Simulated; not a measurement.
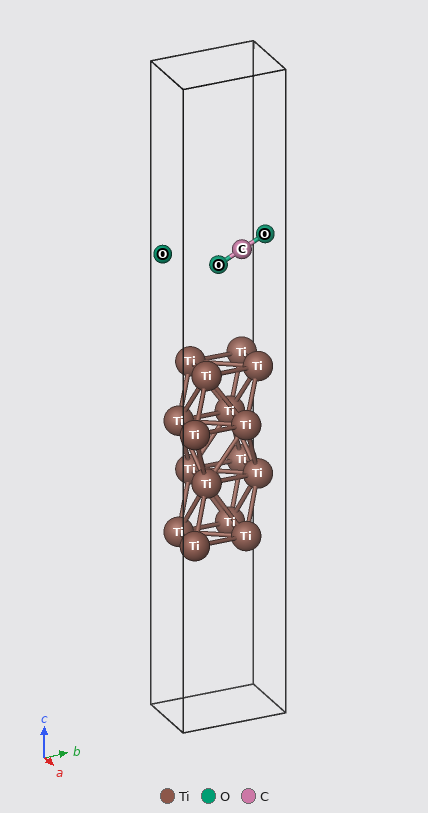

Shown here is a ball-and-stick view of the crystal, taken slightly off an axis. Atoms at the boundary of the simulation cell (the box) are drawn once for each face, edge or corner they touch. Some atoms of the next cells are drawn as well. Cell: a = 5.877 Å, b = 5.877 Å, c = 27.451 Å, α = 90.00°, β = 90.00°, γ = 120.00°.

Caption:

The stoichiometry is Ti16CO2. It has 19 atoms to the cell (16 Ti, 1 C, 2 O). Neighbours within bonding distance: Ti 9 to 12 (mean 10.5), C 2 and O 1.

The initial geometry was a structure based on an entry of the Crystallography Open Database, from which, or from its relaxed cell, a slab was cut and an adsorbate added. The atoms were relaxed in a fixed cell with DFT PBE, scalar-relativistic, plane waves, PAW, but for eight held in place.

Some atoms or directions were held in place while the rest relaxed, and force components of up to 0.6 eV/Å remain.

Run time: the PBE relaxation behind this (19 atoms in its input) took 10 min of wall time on 4 threads of AMD EPYC 7R43 (Zen 3), with a peak memory of 2.4 GiB. The host was shared with other jobs. The program was a development build.
